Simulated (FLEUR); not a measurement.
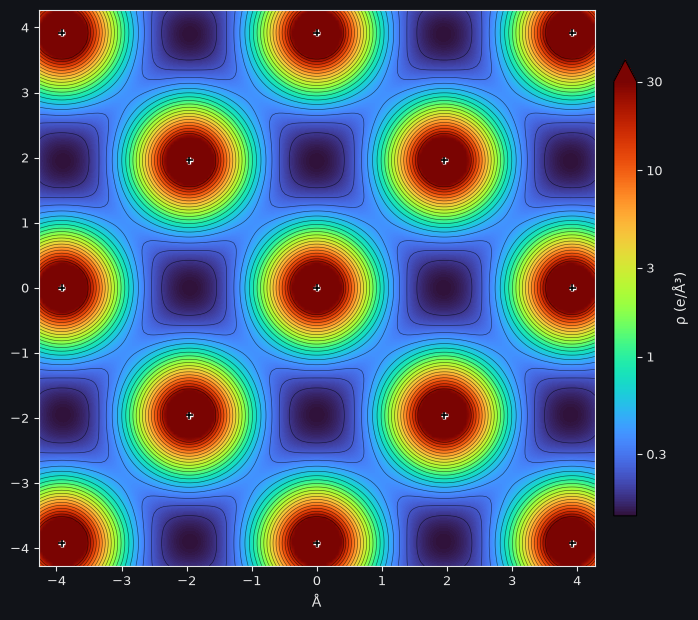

The electron density on a plane through atoms (crosses mark nuclei in the plane).

The calculation used Kohn-Sham DFT of a periodic cell, PBEsol, all-electron in FLEUR MaX-R8.1 (later development tree).

Candidates:
A. Ni, a = 2.41 Å, b = 2.41 Å, c = 4.00 Å, α = 90.00°, β = 90.00°, γ = 120.00°. Space group P6₃/mmc; a cell that goes back to a database of computed crystals (as listed there, or changed since), not necessarily the ambient phase; spin-polarised.
B. HfN, a = 3.13 Å, b = 3.13 Å, c = 5.42 Å, α = 90.00°, β = 90.00°, γ = 120.00°. Space group P6₃/mmc; a cell that goes back to a database of computed crystals (as listed there, or changed since), not necessarily the ambient phase.
C. Pt, a = 3.92 Å, b = 3.92 Å, c = 3.92 Å, α = 90.00°, β = 90.00°, γ = 90.00°. Space group Fm-3m.

Which candidate gave the map?

Answer. Candidate C: Pt on the (001) plane of the conventional cell, which holds Pt. Pt–Pt (2.77 Å): ρ at the midpoint is about 0.38 e/Å³.

Timing: 3 timed runs behind this (PBEsol single point) took 25 s to 4.3 min of wall time each, on one thread of Arm Neoverse V2 or Intel Xeon Platinum 8259CL (Skylake/Cascade Lake). Launch command: `inpgen -f crystal.txt -profile fastHighL; fleur_MPI`. The hosts were shared with other jobs.
